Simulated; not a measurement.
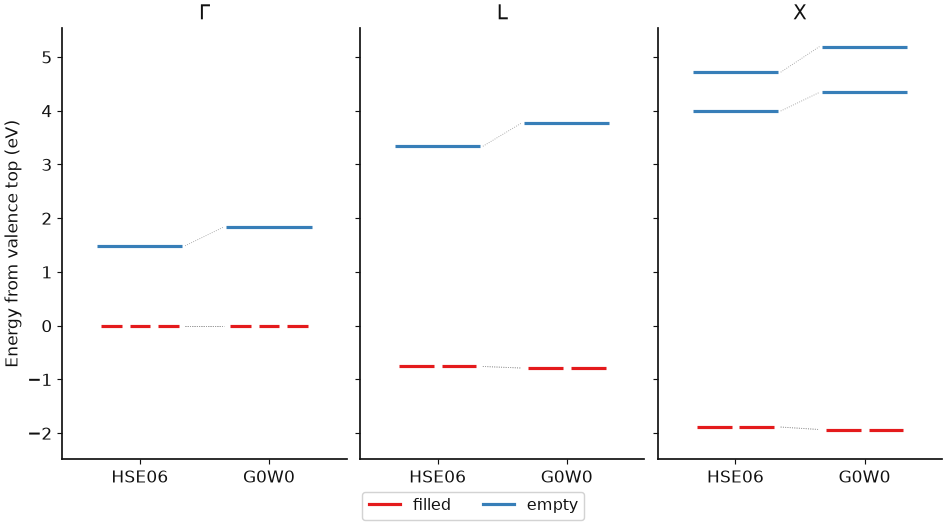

Levels at Γ, L and X in HSE06 and in G0W0, each set counted from its own valence top. Degenerate partners of corrected states are drawn at the same energy.

System: zincblende CdSe, space group F-43m (No. 216), 2 atoms in the primitive cell, relaxed with r2SCAN; cubic a = 6.136 Å. Starting point: HSE06, built-in PAW set, no spin polarisation, no spin-orbit coupling, 6×6×6 k mesh, 420 eV cutoff, fixed occupations. Many-body step: G0W0 with empty bands 427, screening cutoff 220 eV and frequency treatment contour deformation.

Q: What does G0W0 do to the gap?

A: Over the k points that were corrected, the smallest gap goes from 1.48 eV in HSE06 (direct at Γ) to 1.83 eV in G0W0 (direct at Γ), a change of +0.35 eV (+24 %).

Q: What are the quasiparticle weights at the band edges?

A: The quasiparticle weight (renormalisation factor) lies between 0.76 and 0.82 for the top filled and first empty levels.

Q: Is the correction a rigid shift of the empty levels?

A: Counted from the valence top, the lowest empty level moves by +0.35 eV at Γ, +0.43 eV at L and +0.35 eV at X; over the 8 points that were corrected the shifts run from +0.34 to +0.43 eV: a spread of 0.09 eV on a mean of 0.39 eV, so one scissor shift describes this level only roughly. Only two empty levels a point were corrected, so a higher one could drop under them.

| k point | HSE06 direct gap (eV) | G0W0 direct gap (eV) |
| --- | --- | --- |
| Γ | 1.48 | 1.83 |
| L | 4.10 | 4.56 |
| X | 5.88 | 6.27 |

The filled d shell of Cd makes GW gaps converge slowly, so they lie under their value at the basis limit. Spin-orbit coupling is left out, which matters for Se. The PAW data sets were made with another functional. The usual form of CdSe is wurtzite, though both occur. Bands, cutoffs and mesh are finite, so these values aren't at the basis limit.

Time and hardware: the run behind this (2 atoms in its input) needed 35 s (wall time) on one NVIDIA H100 GPU, with 4 threads of AMD EPYC 7R13 (Zen 3). The host was shared with other jobs. The program was a development build.
